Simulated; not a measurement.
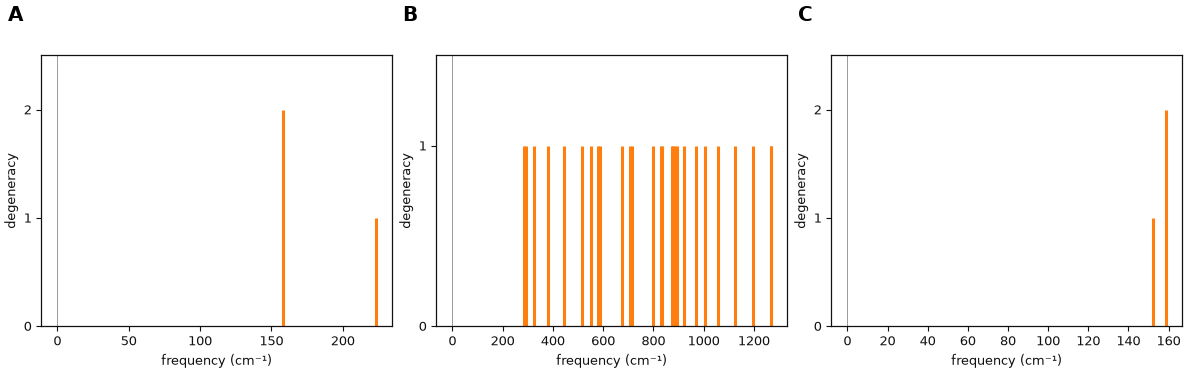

Each panel shows the zone-centre optical phonon frequencies (the three acoustic modes are left out) for one of these solids: B₂O₃, Cmc2_1 (No. 36), 7.3 Å³/atom; MnIr, P4/mmm (No. 123), 12.3 Å³/atom; NbRh, P4/mmm (No. 123), 15.0 Å³/atom.

How it was computed, with an electronic-structure code: harmonic phonon frequencies at the zone centre with atoms at rest in the given cell, without the long-range term of polar modes, the three translations left out, imaginary frequencies are negative; plane waves with PAW datasets, Γ-centred k mesh. Level: LDA, no spin polarisation.

### Match the panels to the solids.

A is NbRh (modes from 158.3 to 223.1 cm⁻¹); B is B₂O₃ (modes from 284.8 to 1267.1 cm⁻¹); C is MnIr (modes from 152.2 to 158.6 cm⁻¹).

For MnIr, limits of the calculation: metal sensitive to the k mesh; no spin polarisation, a magnetic state may lie lower.

For NbRh, limits of the calculation: metal sensitive to the k mesh.

Cost: 3 timed runs behind this (LDA phonon) took 78 s to 6 min of wall time each, on 1 to 2 threads of various AMD EPYC, Arm Neoverse and Intel Xeon processors. The hosts were shared, so the times are rough. The program was a development build.
